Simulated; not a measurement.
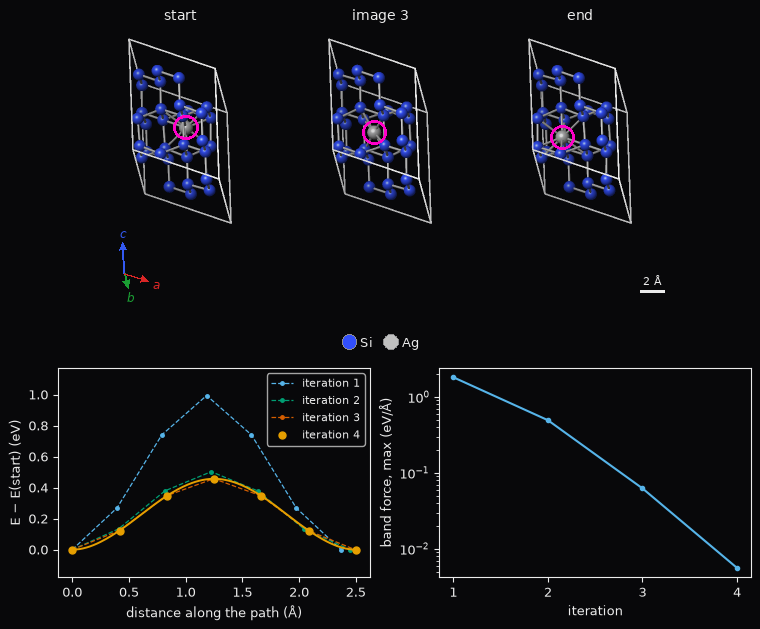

NEB run on a defect cell of composition Si₃₂Ag (cell charge +1) (33 atoms in the cell). Images are numbered from 0 (start) to 6 (end). The plot follows the band through its iterations. Style: ball-and-stick. Shown: the simulation cell (origin moved), from a free direction. The moving atom is ringed, with any periodic copies. Bonds to atoms that aren't drawn are left out.

The calculation used DFT PBEsol, scalar-relativistic, plane waves, PAW. Run with plane-wave cutoff 420 eV; k-point mesh 2 × 2 × 2; Gaussian smearing 0.02 eV; 5 movable images; climbing image.

Q: Judge this run.

A: The run is converged, with reservations. The band converged in 4 iterations. The largest component of the band force went from 1.8 to 0.0056 eV/Å. The climbing image converged on the top of the path. Its curvatures weren't checked. The first iteration put the highest image at 0.99 eV. The two ends have the same energy, and the highest point, image 3, lies 0.46 eV above the start.

Limits of the set-up: the cell is charged, on a uniform background, and energies carry no finite-size correction.

The run took 94 s on 8 threads of Intel(R) Xeon(R) Platinum 8259CL CPU @ 2.50GHz (Skylake/Cascade Lake), on a shared host, peak memory 3.3 GiB.
